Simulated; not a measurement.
System: ZnO, space group P6_3/mmc, 4 atoms in the cell. The cell is scaled at fixed shape and fractional positions. At 16.69 Å³/atom, a = 3.288 Å, c = 7.130 Å (hexagonal axes). Method: LDA, all-electron LAPW, no spin polarisation, no spin-orbit coupling, 9×9×4 k mesh.

At 16.69 Å³/atom the lowest conduction levels at the points plotted lie 0.76 eV (Γ), 1.89 eV (A) and 4.95 eV (K) above the valence top at Γ.

### How does each level move from 15.69 Å³/atom to 17.69 Å³/atom?

Γ stays within 0.01 eV, A falls by 0.14 eV and K rises by 0.23 eV. Straight lines against ln V have slopes of −0.1 eV at Γ, −1.1 eV at A and +2.0 eV at K. The lowest is the one at Γ, over the whole range, so among these points the gap stays direct.

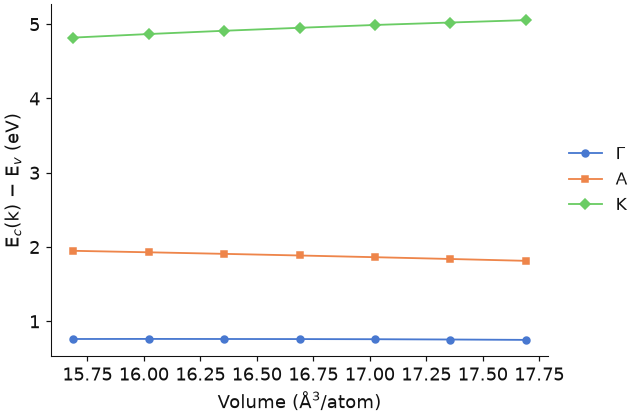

Lowest conduction level at each named k point, counted from the valence-band top at Γ.

| volume | Γ (eV) | A (eV) | K (eV) | pressure (GPa) |
| --- | --- | --- | --- | --- |
| 15.69 Å³/atom | 0.76 | 1.95 | 4.82 | −2.7 |
| 16.02 Å³/atom | 0.76 | 1.93 | 4.87 | −4.7 |
| 16.36 Å³/atom | 0.76 | 1.91 | 4.91 | −6.5 |
| 16.69 Å³/atom | 0.76 | 1.89 | 4.95 | −8.1 |
| 17.02 Å³/atom | 0.76 | 1.86 | 4.99 | −9.5 |
| 17.36 Å³/atom | 0.75 | 1.84 | 5.02 | −10.7 |
| 17.69 Å³/atom | 0.75 | 1.81 | 5.05 | −11.9 |

LDA, GGA and most meta-GGA functionals understate gaps. The usual form of ZnO is wurtzite.

Wall-clock times with 4 atoms in the input: LDA single point (6 runs), 19 to 20 s each on 2 threads of Arm Neoverse V2; LDA band structure, 34 s on 2 threads of Arm Neoverse V1. Launch command: `dft run input.yaml --threads 2 --pin off --max-ram 6144MiB --backend cpu --events-out ev --progress --plain --runs-dir out`. Each time covers all that its run computed. The hosts were shared with other jobs. The program was a development build.
